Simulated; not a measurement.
The structure in question:

```
B N
1.0
     2.51534    0.00000    0.00000
     0.00000    6.04508    0.00000
     0.00000    0.00000    4.33983
B N
4 4
Cartesian
  1.2577 3.0225 0.0374
  1.2577 0.0000 2.2073
  0.0000 3.0225 2.2073
  0.0000 0.0000 0.0374
  0.0000 3.0225 0.7615
  0.0000 0.0000 2.9314
  1.2577 3.0225 2.9314
  1.2577 0.0000 0.7615
```

Work out the structure from the coordinates.

The solid is BN. The lattice is face-centred orthorhombic and the space group Fmm2 (No. 42). The cell has 8 atoms, namely 4 B, 4 N. The polyhedra are BN3 triangles; they share corners. The B atoms are each bonded to three N in a trigonal planar arrangement at 1.45 Å. Each N atom is coordinated by three B in a trigonal planar arrangement at 1.45 Å. The contacts within bonding distance build BN layers parallel to (010).

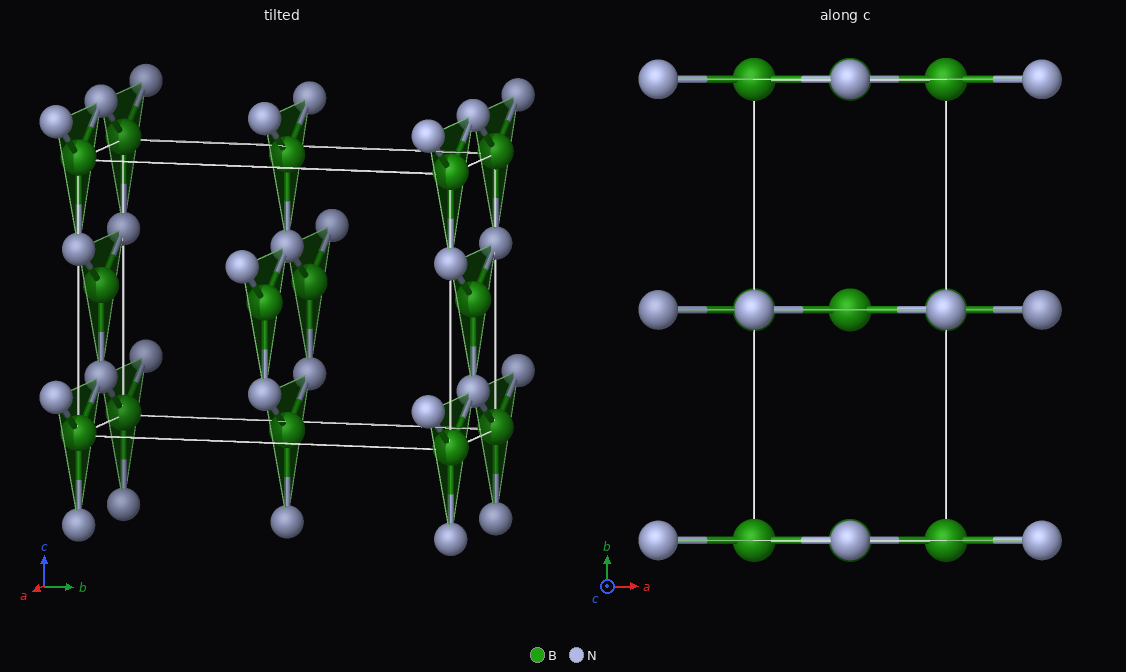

The image is a polyhedral drawing of a crystal, viewed slightly off an axis and along the c axis. The wireframe shows the conventional unit cell. Some neighbours outside the box are added. Colours: boron green, nitrogen light blue.

The model was built from a structure listed in the Materials Project. The atoms were relaxed in a fixed cell with the program, DFT LDA, scalar-relativistic, plane waves, PAW.

Cost: the LDA relaxation behind this (2 atoms in its input) took 18 s on one thread (processor not recorded). The command was `dft run input.yaml --threads 1 --pin off --max-ram 1331MiB --backend cpu --events-out ev --progress --plain --runs-dir out`. The program was a development build.
